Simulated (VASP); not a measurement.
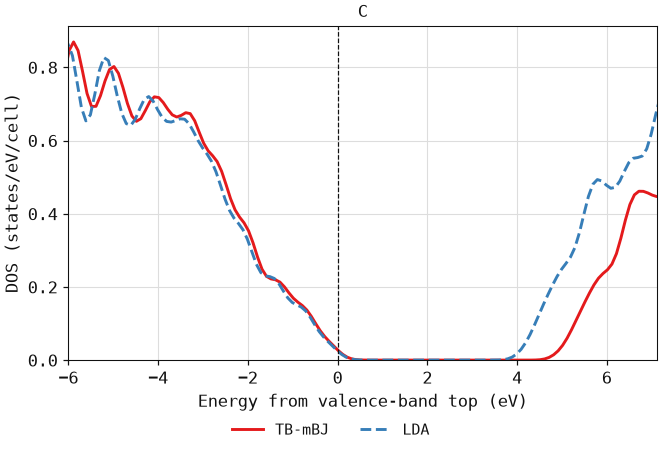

Total densities of states of diamond-type C, space group Fd-3m, 2 atoms in the primitive cell (cubic a = 3.555 Å), by two methods on the same cell. The DOS curves are built from the levels of the k mesh with Gaussians 0.55 eV wide, which also blur the band edges; ripples of that width can come from the mesh. Each is counted from its own valence-band top.

> What changes from one method to the other?

TB-mBJ gives a gap of 4.97 eV and LDA gives a gap of 4.12 eV.

Settings. TB-mBJ: VASP PAW PBE potentials, release 64 (C), no spin polarisation, no spin-orbit coupling, 14×14×14 k mesh, 520 eV cutoff, Gaussian smearing of 0.03 eV (VASP). LDA: VASP PAW LDA potentials, release 64 (C), no spin polarisation, no spin-orbit coupling, 14×14×14 k mesh, 520 eV cutoff, Gaussian smearing of 0.03 eV (VASP).

Gaps are the smallest over all k points computed. Diamond is metastable; the stable form of carbon is graphite. The cell was relaxed beforehand with PBEsol. LDA, GGA and most meta-GGA functionals understate gaps. TB-mBJ: the PAW data sets were made with another functional. TB-mBJ: this is a model potential built to give gaps, with no total energy.

Wall-clock times with 2 atoms in the input: LDA band structure, 11 s; TB-mBJ band structure, 36 s. They ran on one MPI rank of AMD EPYC 9R45 (Zen 5). Launch command: `mpirun -np 1 vasp_std > vasp.out`. This isn't a like-for-like benchmark. The hosts were shared with other jobs.
